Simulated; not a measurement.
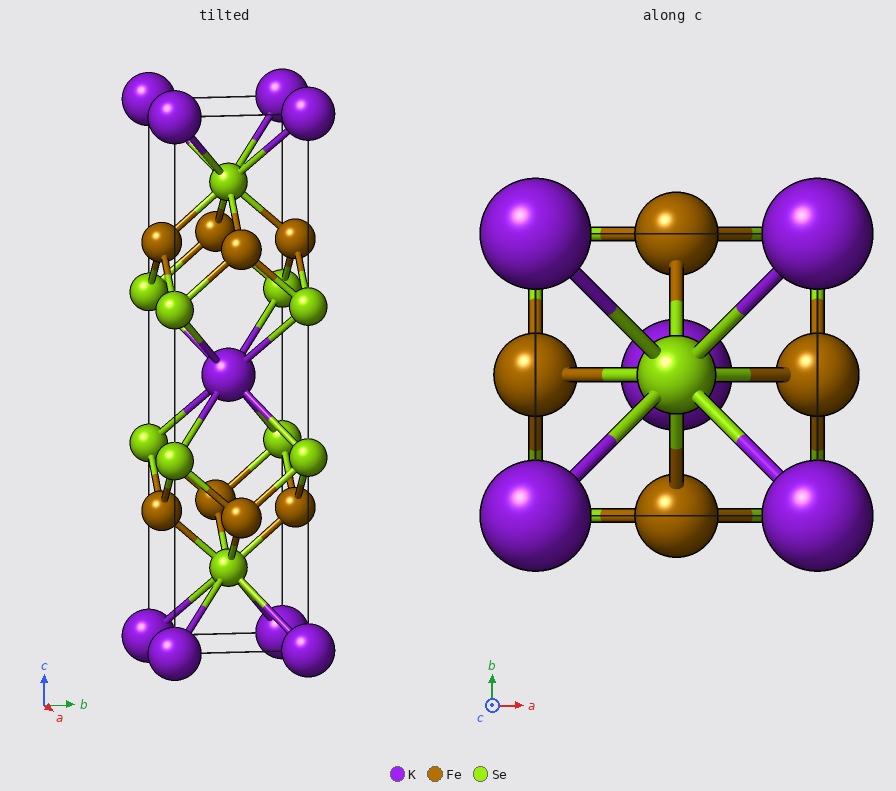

View slightly off an axis and along the c axis, drawn as a ball-and-stick model. The parallelepiped is the conventional unit cell.

### What composition does the cell have?

KFe2Se2. The cell holds 2 K, 4 Fe, 4 Se, counting shared atoms by their share.

### Which Bravais lattice does it have?

Body-centred tetragonal.

### Give the space group.

I4/mmm (No. 139), with K on 2a, Fe on 4d and Se on 4e.

### Describe the connectivity.

With all bonds counted the structure is a three-dimensional framework. Leaving out the bonds to K, what remains is FeSe layers parallel to (001).

Starting structure: a structure listed in the Materials Project. Earlier steps of the study may have refined or changed the cell and positions. It was run through an electronic-structure code as a DFT input.

At this level of theory the cell isn't at rest (stretched, at -6 GPa and force components up to 0.7 eV/Å), so its distances can differ from those at equilibrium, the more so the softer the solid.

Cost: the LDA single point behind this (5 atoms in its input) took 3.5 min on one thread (processor not recorded). The program was a development build.
